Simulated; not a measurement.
Crystal: Li, coordinates from a relaxation with DFT PBE, scalar-relativistic, plane waves, PAW.

```yaml
crystal:
  lattice:
    - [3.05400, 0.00000, 0.00000]
    - [-1.52700, 2.64484, 0.00000]
    - [0.00000, 0.00000, 10.00509]
  atoms:
    - { symbol: Li, position: [0.00000, 0.00000, 0.00000] }
    - { symbol: Li, position: [0.33333, 0.66667, 0.25000] }
    - { symbol: Li, position: [0.00000, 0.00000, 0.50000] }
    - { symbol: Li, position: [0.66667, 0.33333, 0.75000] }
```

**What does its first Brillouin zone look like, and which path through it is standard?**

It has a primitive hexagonal lattice (hP; extended symbol hP2). The zone is a hexagonal prism in its combinatorial type: 8 faces (6 with 4 edges, 2 with 6 edges), 18 edges, 12 vertices. Path: Γ–M–K–Γ–A–L–H–A | L–M | H–K.

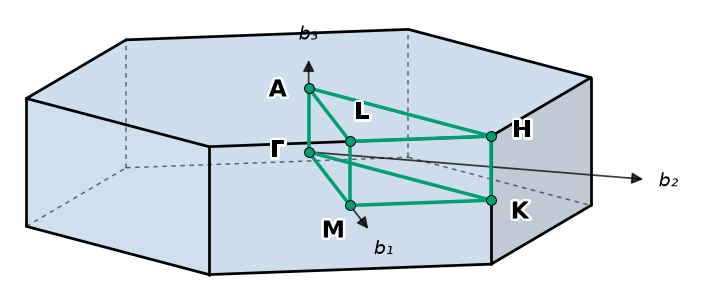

Labels and path follow the convention of Hinuma et al. (2017), as computed by seekpath; the arrows show the directions of the reciprocal primitive vectors b₁, b₂, b₃, in which coordinates are given; lengths include the factor 2π.

```csv
point,k₁,k₂,k₃,length of k (1/Å)
Γ,0,0,0,0.000
A,0,0,1/2,0.314
K,1/3,1/3,0,1.372
H,1/3,1/3,1/2,1.407
M,1/2,0,0,1.188
L,1/2,0,1/2,1.229
```

Cost: the PBE cell relaxation behind this (4 atoms in its input) took 11 s of wall time on one thread (processor not recorded). The program was a development build.
